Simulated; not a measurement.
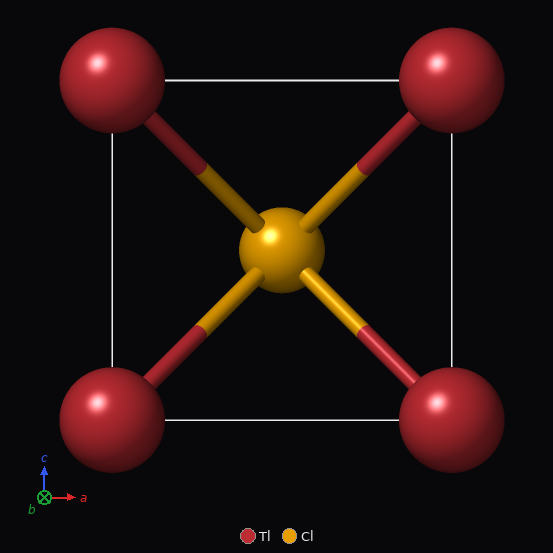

The figure gives a ball-and-stick picture of the atoms, viewed along the b axis. The frame is the conventional unit cell; atoms at its boundary are shown with their periodic copies.

Unit-cell dimensions: a = 3.83 Å, b = 3.83 Å, c = 3.83 Å, α = 90.00°, β = 90.00°, γ = 90.00°.

The composition is TlCl.

**How many neighbours does Cl have, and of what kind?**

Each Cl has eight Tl in a cubic arrangement at about 3.3 Å.

**Is the bonded network molecular, chain-like, layered or three-dimensional?**

The bonds build a three-dimensional framework.

The structure comes from a structure as deposited in the Crystallography Open Database. Earlier steps of the study may have refined or changed the cell and positions. It was the input of a calculation with the program.

Cost: the r2SCAN single point behind this (2 atoms in its input) took 4.7 s (wall time) on one thread (processor not recorded). The program was a development build.
